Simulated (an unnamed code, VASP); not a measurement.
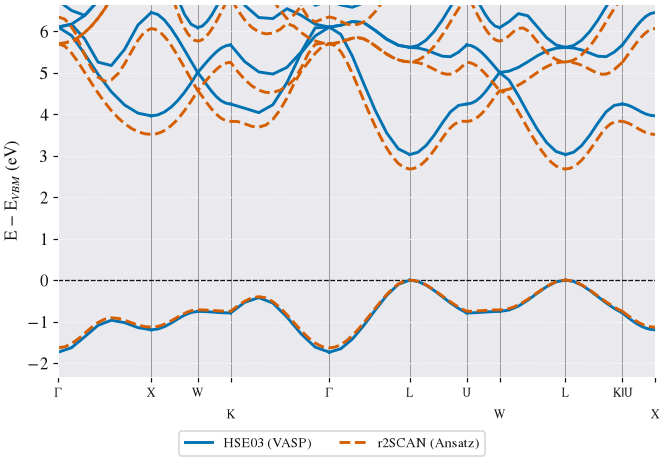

Band structures of rocksalt CsH, space group Fm-3m (No. 225), 2 atoms in the primitive cell (cubic a = 6.376 Å), by two methods on the same cell. Each is counted from its own valence-band top.

Q: What changes from one method to the other?

A: HSE03 (VASP) gives a gap of 3.03 eV along the path and r2SCAN (unnamed code) gives a gap of 2.68 eV along the path.

Settings. HSE03 (VASP): VASP PAW PBE potentials, release 64 (Cs_sv, H), no spin polarisation, no spin-orbit coupling, 6×6×6 k mesh, 520 eV cutoff, Gaussian smearing of 0.02 eV (VASP). r2SCAN (unnamed code): unnamed-code PAW, no spin polarisation, no spin-orbit coupling, 7×7×7 k mesh, 500 eV cutoff, Fermi-Dirac smearing of 0.05 eV (unnamed code).

The two runs differ in program as well. Spin-orbit coupling is left out, which matters for Cs. The PAW data sets were made with another functional. LDA, GGA and most meta-GGA functionals understate gaps.

Run times:

- unnamed code: 4.8 s of wall time on 2 threads of an Arm Neoverse V1, started by `dft run input.yaml --threads 2 --pin off --max-ram 5632MiB --backend cpu --events-out ev --progress --plain --runs-dir out`.

Each run was timed once on a host shared with other jobs, which can slow it. A run may also have computed things that aren't shown. The unnamed code was a development build. These times show the scale of the cost.
